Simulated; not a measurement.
System: GaAs, space group P6_3mc (No. 186).

Input file:
```
crystal:
  lattice:
    - [3.9888626525, 0.0, 0.0]
    - [-1.9944313263, 3.4544563893, 0.0]
    - [0.0, 0.0, 6.5686343627]
  atoms:
    - { symbol: Ga, position: [0.3333333333, 0.6666666667, 0.9999871671] }
    - { symbol: Ga, position: [0.6666666667, 0.3333333333, 0.4999871671] }
    - { symbol: As, position: [0.3333333333, 0.6666666667, 0.3740128329] }
    - { symbol: As, position: [0.6666666667, 0.3333333333, 0.8740128329] }
kpoints:
  mp_grid: { grid: [6, 6, 4] }
hamiltonian:
  xc: pbesol
scf:
  occupations: { method: fixed }
phonons:
  method: dfpt
  dielectric: true
  qpoints: [[0, 0, 0]]
  rigid_motions: translations
```

Run as:
```bash
dft run input.yaml --threads 2 --pin off --max-ram 2211MiB --backend cpu --events-out ev --progress --plain --runs-dir out
```

Computed with an electronic-structure code: perturbation theory at the zone centre of a relaxed insulator, optical modes (intensities summed over a level), dielectric tensors and Born charges, a negative frequency is imaginary, spin-unpolarised plane waves. Level: PBEsol.

periodic directions 3; potentials PAW; wave cutoff 420 eV; k mesh 6×6×4.

Predict the infrared spectrum of the zone-centre phonons.

The strongest infrared line is at 263.7 cm⁻¹, followed by 261.9 (62 % of it).

| frequency (cm⁻¹) | degeneracy | infrared ((debye/Å)²/amu) |
| --- | --- | --- |
| 53.0 | 2 | 0 |
| 202.1 | 1 | 0 |
| 232.7 | 1 | 0 |
| 252.4 | 2 | 0 |
| 261.9 | 1 | 6.21 |
| 263.7 | 2 | 10 |

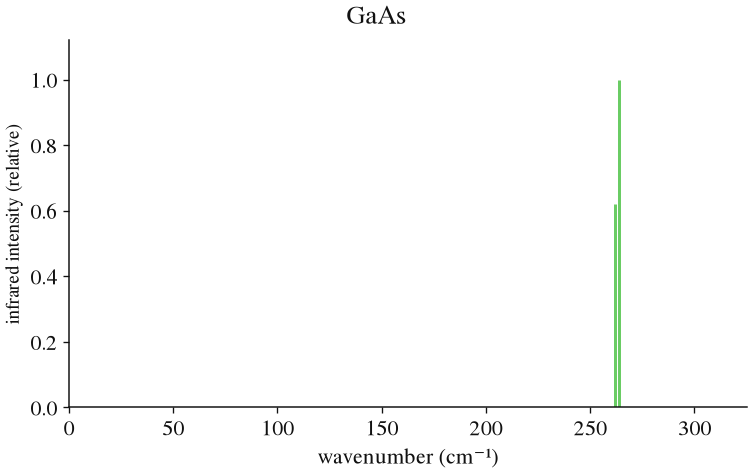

The spectrum is scaled to its strongest line. These are zero-field (TO) frequencies; inactive modes don't show.

Note: field response not settled on the k mesh.

Run time: the PBEsol phonon run behind this took 7.9 min of wall time on 2 threads of Arm Neoverse N1, with a peak memory of 2 GiB. The host was shared with other jobs. The program was a development build.
